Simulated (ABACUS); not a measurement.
**Run report: BeTe, geometry relaxation (part 2 of 2)**

The same run, continued: BeTe (F-43m, 2 atoms in the cell); Kohn-Sham DFT of a periodic cell, PBEsol, GBRV ultrasoft 1.5 PBE, no spin polarisation (ABACUS 3.10.1); cutoff 544.23 eV, 6×6×6 k-mesh, fermi-dirac of 0.05 eV. The structure derives from an entry of the Crystallography Open Database.

Geometry of the input (Å; fractional positions):
```
3.9174  0.0000  0.0000
1.9587  3.3925  0.0000
1.9587  1.1308  3.1985
Te 0.7500  0.7500  0.7500
Be 0.0000  0.0000  0.0000
```

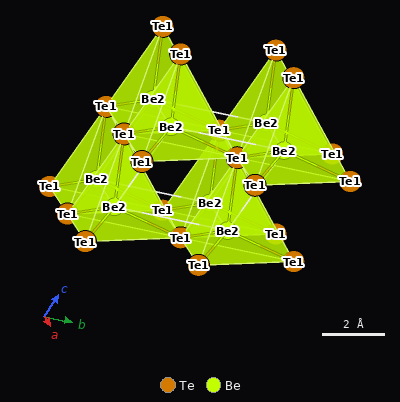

The geometry at step 1 of the log (polyhedral view of the cell of the calculation, seen at an oblique angle; polyhedra are completed across the faces of the cell; atoms are numbered from 1 in the order of the input).

**Output, continued**
```
 Density error is 0.00217696611277
                          Error Threshold = 0.000356518518234
----------------------------------------------------------
     Energy           Rydberg                 eV
----------------------------------------------------------
 E_KohnSham     -54.5529449932       -742.2308945886
 E_Harris       -54.5108531618       -741.6582058413
 E_Fermi        0.4933403989         6.7122404785
----------------------------------------------------------

 PW ALGORITHM --------------- ION=   1  ELEC=   3--------------------------------

 Density error is 9.15792221269e-05
                          Error Threshold = 2.17696611277e-05
----------------------------------------------------------
     Energy           Rydberg                 eV
----------------------------------------------------------
 E_KohnSham     -54.5531232717       -742.2333201922
 E_Harris       -54.5388932195       -742.0397103993
 E_Fermi        0.4982444803         6.7789639289
----------------------------------------------------------

 PW ALGORITHM --------------- ION=   1  ELEC=   4--------------------------------

 Density error is 3.79188404511e-06
                          Error Threshold = 9.15792221269e-07
----------------------------------------------------------
     Energy           Rydberg                 eV
----------------------------------------------------------
 E_KohnSham     -54.5531463121       -742.2336336718
 E_Harris       -54.5530813537       -742.2327498681
 E_Fermi        0.4995150552         6.7962509877
----------------------------------------------------------

 PW ALGORITHM --------------- ION=   1  ELEC=   5--------------------------------

 Density error is 5.03280344254e-07
                          Error Threshold = 3.79188404511e-08
----------------------------------------------------------
     Energy           Rydberg                 eV
----------------------------------------------------------
 E_KohnSham     -54.5531469632       -742.2336425309
 E_Harris       -54.5525438304       -742.2254364884
 E_Fermi        0.4994056004         6.7947617791
----------------------------------------------------------

 PW ALGORITHM --------------- ION=   1  ELEC=   6--------------------------------

 Density error is 6.11402695096e-09
                          Error Threshold = 5.03280344254e-09
----------------------------------------------------------
     Energy           Rydberg                 eV
----------------------------------------------------------
 E_KohnSham     -54.5531470457       -742.2336436537
 E_KS(sigma->0) -54.5531470456       -742.2336436524
 E_Harris       -54.5529883664       -742.2314847113
 E_band         -13.2284258943       -179.9819677337
 E_one_elec     -16.2463097223       -221.0423836957
 E_Hartree      7.4468087077         101.3190303405
 E_xc           -19.3037877944       -262.6415069869
 E_Ewald        -26.4498582365       -359.8687833089
 E_entropy(-TS) -0.0000000002        -0.0000000026
 E_descf        0.0000000000         0.0000000000
 E_exx          0.0000000000         0.0000000000
 E_Fermi        0.4994807438         6.7957841576
----------------------------------------------------------

 charge density convergence is achieved
 final etot is -742.23364365 eV
 EFERMI = 6.7957841576 eV

 STATE ENERGY(eV) AND OCCUPATIONS    NSPIN == 1
[... levels at 4 further k points ...]

------------------------------------------------------------------------------------------
 TOTAL-FORCE (eV/Angstrom)
------------------------------------------------------------------------------------------
                       Te1         0.0000000000         0.0000000000         0.0000000000
                       Be1         0.0000000000         0.0000000000         0.0000000000
------------------------------------------------------------------------------------------

----------------------------------------------------------------
 TOTAL-STRESS (KBAR)
----------------------------------------------------------------
        27.3568752558         0.0000000000         0.0000000000
         0.0000000000        27.3568752555         0.0000000003
         0.0000000000         0.0000000003        27.3568752563
----------------------------------------------------------------
 TOTAL-PRESSURE: 27.356875 KBAR

 Largest gradient in force is 0.000000 eV/A.
 Threshold is 0.010000 eV/A.

 Largest gradient in stress is 27.356875 kbar.
 Threshold is 1.000000 kbar.

 Relaxation is not converged yet!
DIRECT COORDINATES
    atom                   x                   y                   z     mag                  vx                  vy                  vz
taud_Te1            0.7500000000        0.7500000000        0.7500000000  0.0000        0.0000000000        0.0000000000        0.0000000000
taud_Be1            0.0000000000        0.0000000000        0.0000000000  0.0000        0.0000000000        0.0000000000        0.0000000000

                          Volume (Bohr^3) = 302.757730
                             Volume (A^3) = 44.864013

 Lattice vectors: (Cartesian coordinate: in unit of a_0)
            +3.988454           -0.000000           +0.000000
            +1.994227           +3.454102           +0.000000
            +1.994227           +1.151367           +3.256559
 Reciprocal vectors: (Cartesian coordinate: in unit of 2 pi/a_0)
            +0.250724           -0.144755           -0.102358
            +0.000000           +0.289511           -0.102358
            -0.000000           -0.000000           +0.307073

 -------------------------------------------
 STEP OF RELAXATION : 2
 -------------------------------------------

[... set-up of the moved cell ...]

 PW ALGORITHM --------------- ION=   2  ELEC=   1--------------------------------
 Notice: Threshold on eigenvalues was too large.
 hsover_error=0.100000 > DRHO=0.000469
 Origin diag ethr = 0.010000
 New diag ethr = 0.000005

 Density error is 0.000486219011
                          Error Threshold = 0.000004694109
----------------------------------------------------------
     Energy           Rydberg                 eV
----------------------------------------------------------
 E_KohnSham     -54.5540121753       -742.2454143460
 E_Harris       -54.6108096486       -743.0181836140
 E_Fermi        0.4589124834         6.2438246574
----------------------------------------------------------

[... 4 further cycles ...]
 PW ALGORITHM --------------- ION=   2  ELEC=   6--------------------------------

 Density error is 0.000000000346
                          Error Threshold = 0.000000000163
----------------------------------------------------------
     Energy           Rydberg                 eV
----------------------------------------------------------
 E_KohnSham     -54.5540961336       -742.2465566569
 E_KS(sigma->0) -54.5540961336       -742.2465566566
 E_Harris       -54.5540861129       -742.2464203177
 E_band         -13.5915324710       -184.9222861581
 E_one_elec     -16.8671523447       -229.4893809216
 E_Hartree      7.5415695062         102.6083171475
 E_xc           -19.2500432450       -261.9102748783
 E_Ewald        -25.9784700501       -353.4552180039
 E_entropy(-TS) -0.0000000001        -0.0000000007
 E_descf        0.0000000000         0.0000000000
 E_exx          0.0000000000         0.0000000000
 E_Fermi        0.4576890677         6.2271792328
----------------------------------------------------------

 charge density convergence is achieved
 final etot is -742.24655665693 eV
 EFERMI = 6.22717923278 eV

 STATE ENERGY(eV) AND OCCUPATIONS    NSPIN == 1
[... levels at 4 further k points ...]

------------------------------------------------------------------------------------------
 TOTAL-FORCE (eV/Angstrom)
------------------------------------------------------------------------------------------
                       Te1         0.0000000000         0.0000000000         0.0000000000
                       Be1         0.0000000000         0.0000000000         0.0000000000
------------------------------------------------------------------------------------------

----------------------------------------------------------------
 TOTAL-STRESS (KBAR)
----------------------------------------------------------------
        -8.1685077408        -0.0000000000         0.0000000000
        -0.0000000000        -8.1685077408        -0.0000000001
         0.0000000000        -0.0000000001        -8.1685077410
----------------------------------------------------------------
 TOTAL-PRESSURE: -8.168508 KBAR

 Largest gradient in force is 0.000000 eV/A.
 Threshold is 0.010000 eV/A.

 Largest gradient in stress is 8.168508 kbar.
 Threshold is 1.000000 kbar.

 Relaxation is not converged yet!
DIRECT COORDINATES
    atom                   x                   y                   z     mag                  vx                  vy                  vz
taud_Te1            0.7500000000        0.7500000000        0.7500000000  0.0000        0.0000000000        0.0000000000        0.0000000000
taud_Be1            0.0000000000        0.0000000000        0.0000000000  0.0000        0.0000000000        0.0000000000        0.0000000000

                          Volume (Bohr^3) = 298.679482
                             Volume (A^3) = 44.259680

 Lattice vectors: (Cartesian coordinate: in unit of a_0)
            +3.970464           +0.000000           +0.000000
            +1.985232           +3.438523           +0.000000
            +1.985232           +1.146174           +3.241870
 Reciprocal vectors: (Cartesian coordinate: in unit of 2 pi/a_0)
            +0.251860           -0.145411           -0.102821
            -0.000000           +0.290823           -0.102821
            -0.000000           -0.000000           +0.308464

 -------------------------------------------
 STEP OF RELAXATION : 3
 -------------------------------------------

[... set-up of the moved cell ...]

 PW ALGORITHM --------------- ION=   3  ELEC=   1--------------------------------
 Notice: Threshold on eigenvalues was too large.
 hsover_error=0.100000 > DRHO=0.000721
 Origin diag ethr = 0.010000
 New diag ethr = 0.000007

 Density error is 0.000745656989
                          Error Threshold = 0.000007214539
----------------------------------------------------------
     Energy           Rydberg                 eV
----------------------------------------------------------
 E_KohnSham     -54.5540873833       -742.2464376028
 E_Harris       -54.4833254826       -741.2836725515
 E_Fermi        0.4669336717         6.3529585229
----------------------------------------------------------

[... 3 further cycles ...]
 PW ALGORITHM --------------- ION=   3  ELEC=   5--------------------------------

 Density error is 0.000000001441
                          Error Threshold = 0.000000000312
----------------------------------------------------------
     Energy           Rydberg                 eV
----------------------------------------------------------
 E_KohnSham     -54.5542097818       -742.2481029202
 E_KS(sigma->0) -54.5542097818       -742.2481029197
 E_Harris       -54.5542587125       -742.2487686562
 E_band         -13.5016732635       -183.6996889176
 E_one_elec     -16.7120280022       -227.3788059654
 E_Hartree      7.5173121699         102.2782791558
 E_xc           -19.2633190734       -262.0909017898
 E_Ewald        -26.0961748761       -355.0566743198
 E_entropy(-TS) -0.0000000001        -0.0000000010
 E_descf        0.0000000000         0.0000000000
 E_exx          0.0000000000         0.0000000000
 E_Fermi        0.4687042661         6.3770486953
----------------------------------------------------------

 charge density convergence is achieved
 final etot is -742.24810292021 eV
 EFERMI = 6.37704869532 eV

 STATE ENERGY(eV) AND OCCUPATIONS    NSPIN == 1
 1/4 kpoint (Cartesian) = 0.00000 0.00000 0.00000 (1243 pws)
       1     -94.018351       0.009259
       2      -6.887470       0.009259
       3       5.481191       0.009259
       4       5.481191       0.009259
       5       5.481191       0.009259
       6       9.066749       0.000000
       7       9.066749       0.000000
       8       9.066749       0.000000
       9       9.346381       0.000000

 2/4 kpoint (Cartesian) = 0.04198 0.02424 0.01714 (1230 pws)
       1     -94.018041       0.074074
       2      -6.623679       0.074074
       3       3.451739       0.074074
       4       5.096736       0.074074
       5       5.096736       0.074074
       6       8.933112       0.000000
       7       9.633204       0.000000
       8       9.633204       0.000000
       9      11.361242       0.000000

 3/4 kpoint (Cartesian) = 0.08395 0.04847 0.03427 (1236 pws)
       1     -94.018163       0.074074
       2      -5.962002       0.074074
       3       0.953917       0.074074
       4       4.558346       0.074074
       5       4.558346       0.074074
       6       8.639593       0.000000
       7      10.058897       0.000000
       8      10.058897       0.000000
       9      13.408468       0.000000

 4/4 kpoint (Cartesian) = 0.12593 0.07271 0.05141 (1224 pws)
       1     -94.018044       0.037037
       2      -5.510208       0.037037
       3      -0.151710       0.037037
       4       4.349801       0.037037
       5       4.349801       0.037037
       6       8.520746       0.000000
       7       9.992678       0.000000
       8       9.992678       0.000000
       9      13.462500       0.000000

------------------------------------------------------------------------------------------
 TOTAL-FORCE (eV/Angstrom)
------------------------------------------------------------------------------------------
                       Te1         0.0000000000         0.0000000000         0.0000000000
                       Be1         0.0000000000         0.0000000000         0.0000000000
------------------------------------------------------------------------------------------

----------------------------------------------------------------
 TOTAL-STRESS (KBAR)
----------------------------------------------------------------
         0.0265510295        -0.0000000000        -0.0000000000
         0.0000000000         0.0265510295         0.0000000000
         0.0000000000         0.0000000000         0.0265510295
----------------------------------------------------------------
 TOTAL-PRESSURE: 0.026551 KBAR

 Largest gradient in force is 0.000000 eV/A.
 Threshold is 0.010000 eV/A.

 Largest gradient in stress is 0.026551 kbar.
 Threshold is 1.000000 kbar.

 Relaxation is converged!

 --------------------------------------------
 !FINAL_ETOT_IS -742.2481029202084528 eV
 --------------------------------------------
```

**Trajectory as extended XYZ (Å, eV, eV/Å), 3 frames, from step=0 to step=2**
```
2
Lattice="3.9174 0.0000 0.0000 1.9587 3.3925 0.0000 1.9587 1.1308 3.1985" Properties=species:S:1:pos:R:3:forces:R:3 step=0 energy=-742.23364 pressure_GPa=2.74
Te    5.8761    3.3925    2.3989    0.0000   0.0000   0.0000
Be    0.0000    0.0000    0.0000    0.0000   0.0000   0.0000
2
Lattice="3.9885 -0.0000 0.0000 1.9942 3.4541 0.0000 1.9942 1.1514 3.2566" Properties=species:S:1:pos:R:3:forces:R:3 step=1 energy=-742.24656 pressure_GPa=-0.82
Te    5.9827    3.4541    2.4424    0.0000   0.0000   0.0000
Be    0.0000    0.0000    0.0000    0.0000   0.0000   0.0000
2
Lattice="3.9705 0.0000 0.0000 1.9852 3.4385 0.0000 1.9852 1.1462 3.2419" Properties=species:S:1:pos:R:3:forces:R:3 step=2 energy=-742.24810 pressure_GPa=0.00
Te    5.9557    3.4385    2.4314    0.0000   0.0000   0.0000
Be    0.0000    0.0000    0.0000    0.0000   0.0000   0.0000
```

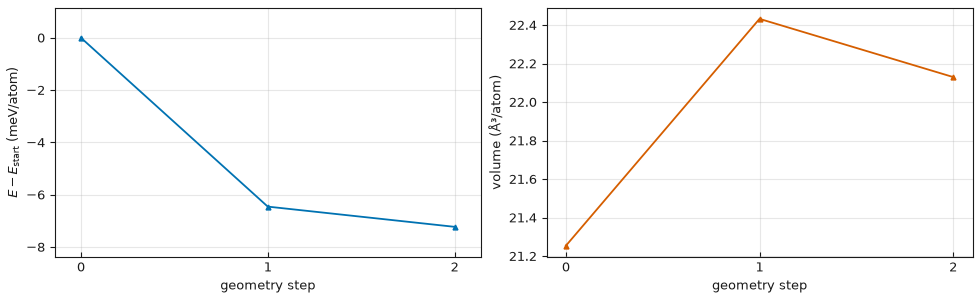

Progress of the relaxation, step by step (steps are counted from 0).

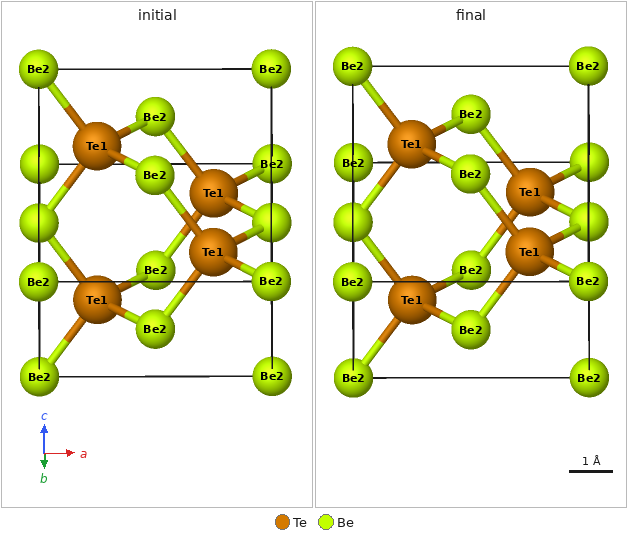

Before (left) and after (right) the relaxation, at one scale (ball-and-stick view of the cell 4 times as large as that of the calculation, set on its symmetry axes, seen at an oblique angle). Over 2 geometry steps the energy falls by 7.2 meV per atom. All forces vanish by symmetry, so only the cell relaxes. The pressure goes from 2.74 to 0.00 GPa. No atom moves by more than 0.005 Å relative to the cell. Cell: a = b = c 5.540 → 5.615 Å (+1.4 %). Volume +4.1 %. Distances before and after: Te1–Be2 2.399 → 2.431 Å. The space group stays F-43m (No. 216). (Atoms are counted from 1 in the order of the input.)

**Summary**

- outcome: converged
- space group (tolerance 0.01 Å): F-43m (216)
- electrons treated: 10
- free energy: −742.2481 eV
- Fermi energy: 6.377 eV
- gap on the k-point mesh: 1.78 eV
- pressure: 0.00 GPa
- final volume: 44.26 Å³
- largest force (length of the vector) at the end: under 0.001 eV/Å
- final cell: a = 3.970 Å, b = 3.970 Å, c = 3.970 Å, α = 60.00°, β = 60.00°, γ = 60.00°
- hardware: 4 threads of Intel Xeon @ 2.50GHz (Skylake/Cascade Lake), 16 GiB of memory available, shared host
